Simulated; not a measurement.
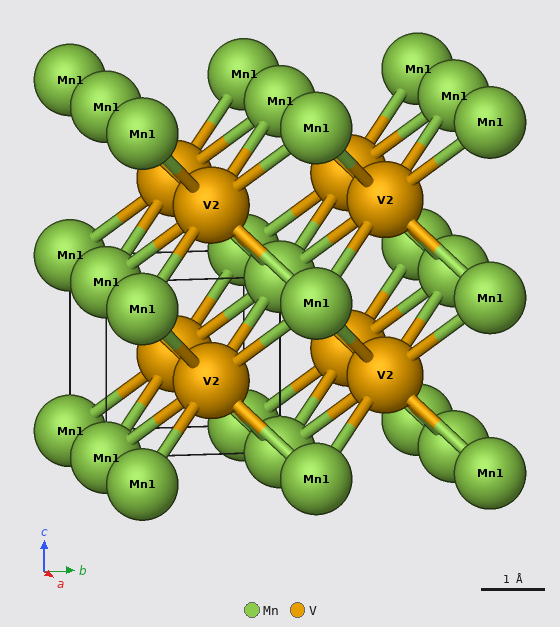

The starting point is a crystal of MnV (set up in Pm-3m). The picture is a ball-and-stick view of the cell of the calculation, repeated 2 × 2 × 2 with one cell outlined, seen slightly off an axis.

The calculation used DFT PBEsol, scalar-relativistic, plane waves, PAW. Set-up: plane-wave cutoff 420 eV; k-point mesh 14 × 14 × 14; occupations gaussian; smearing width 0.1 eV; no spin polarisation.

Now this is done to it. The crystal is put under a hydrostatic pressure of 20 GPa. Cell and atoms are relaxed at that pressure.

> Predict the response.

The drawn cell changes as follows: a = b = c 2.837 → 2.775 Å (−2.2 %); the volume changes by −6.4 %. The atoms keep their places relative to the cell (all moves are under 0.005 Å). Some distances before and after: Mn–V 2.457 → 2.404 Å. The space group stays Pm-3m (No. 221). It costs 43.2 meV per atom. Pressure: 0.0 GPa before, 20.1 GPa after. It is metallic before and after.

Drawn alike, the variant:

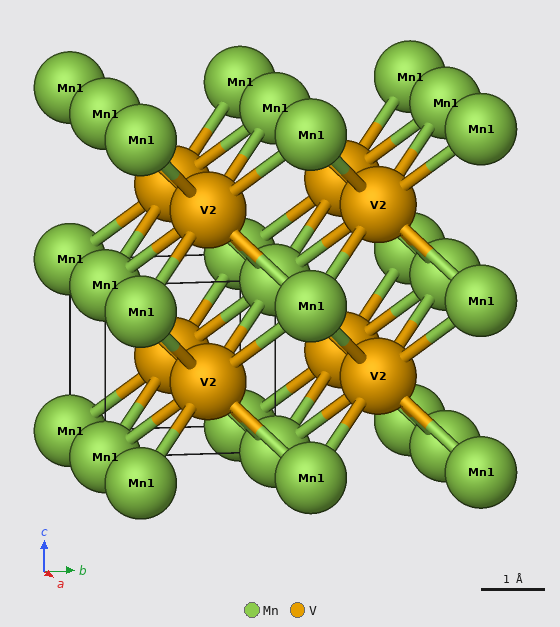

Timing: of two of the runs behind this (inputs of 2 atoms), the shorter needed 3.1 s of wall time and the longer 9.9 s, on 1 to 4 threads of Arm Neoverse V1 (where recorded). Of these: PBEsol cell relaxation, 3.1 s on 4 threads. Some hosts were shared, and the program was a development build.
